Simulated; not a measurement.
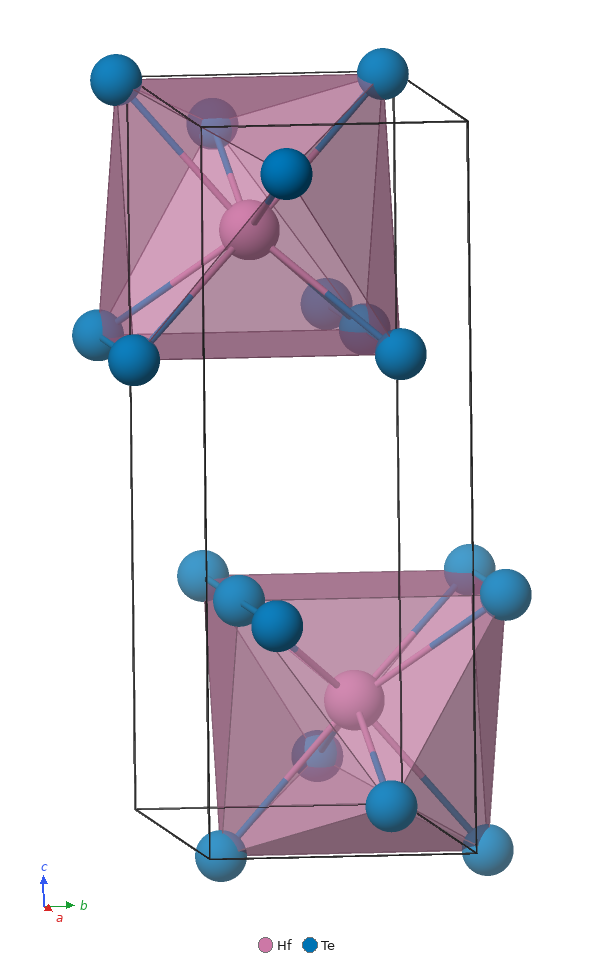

Drawn in the polyhedral manner and seen slightly off an axis. Lines trace the edges of the conventional unit cell. Some atoms of the next cells are drawn as well.

HfTe₃, space group P2_1/m (No. 11), a = 5.954 Å, b = 3.914 Å, c = 10.594 Å, α = 90.00°, β = 93.75°, γ = 90.00°. The starting point was a structure listed in the Materials Project. Earlier steps of the study, as a rule a relaxation of our own, may have changed the cell and positions, so they can lie some per cent off the listed ones. An electronic-structure calculation with the program was run on it.

This one geometry was computed with an electronic-structure code (DFT, plane waves, PAW) at three levels of theory: r2SCAN, PBE and PBEsol.

Which level gives the highest pressure at this volume, and what does that say about its equilibrium volume?

Highest: PBE (0.0 GPa), which points to the largest equilibrium volume. Lowest, with the smallest volume: PBEsol (-2.8 GPa). Levels within 0.5 GPa of each other can't be told apart.

How does the band gap change with the level of theory?

All levels give a metal.

Collect the results in a table.

| level | cutoff (eV) | k-mesh of the run's cell | gap (eV) | pressure (GPa) |
| --- | --- | --- | --- | --- |
| r2SCAN | 500 | 6×10×4 | metal | -0.6 |
| PBE | 420 | 6×10×4 | metal | 0.0 |
| PBEsol | 420 | 6×10×4 | metal | -2.8 |

Gaps are taken on the k-mesh, the band path or extra points of each run.

Wall times with 8 atoms in the input: PBEsol single point, 7.8 min; PBE single point, 7.9 min; r2SCAN single point, 14 min. They ran on one thread of Arm Neoverse V1. Launch command: `dft run input.yaml --threads 1 --pin off --max-ram 2560MiB --backend cpu --events-out ev --progress --plain --runs-dir out`. The times give a sense of scale, and aren't a controlled comparison. The hosts were shared with other jobs. The program was a development build.
